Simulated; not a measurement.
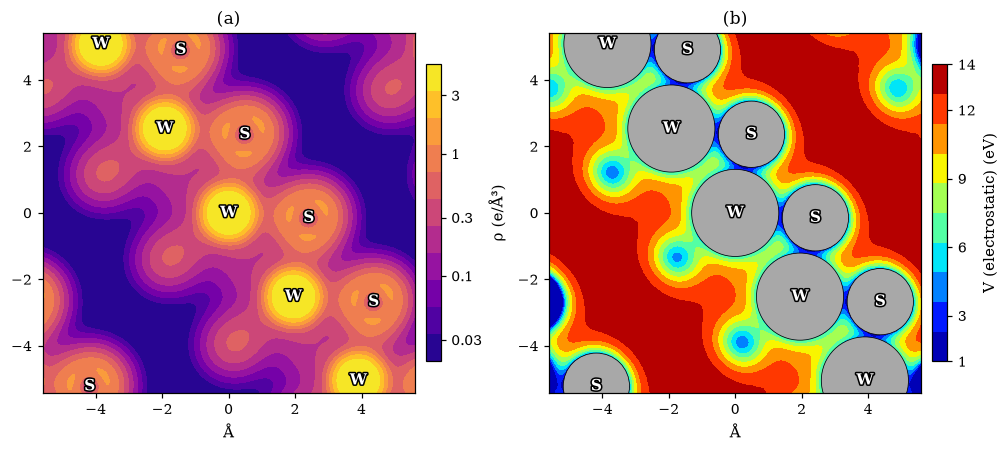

Figure 1: W$_{16}$S$_{33}$ (cell with a defect). (a) valence pseudo-density; (b) electrostatic potential (local pseudopotential plus Hartree) felt by an electron on the (001) plane of the calculation cell. Grey discs cover the atomic cores in the potential map.

All numbers below come from an electronic-structure code, DFT PBE, scalar-relativistic, plane waves, PAW.

Core electrons are frozen (PAW), and the valence fields are smoothed inside the atomic spheres.

Describe what can be read from this map.

- The section cuts through W and S sites.
- W–S (2.42 Å): the density is about 0.61 e/Å³ at the midpoint.
- Between the atoms the lowest density in this plane is 0.004 e/Å³.
- Outside the cores the potential energy rises away from the atoms and is highest about 2.3 Å from the nearest atoms; its zero is arbitrary.

Does the calculation give a band gap?

It is gapped, with a Kohn–Sham gap of 1.9 eV on the k-point mesh (the band edges may lie off the mesh, which would make the gap smaller).

Run time: a run of the PBE relaxation behind this (49 atoms in its input) needed 5.5 min on 4 threads of Arm Neoverse V2, with a peak memory of 3.7 GiB. The host was shared with other jobs. The program was a development build.
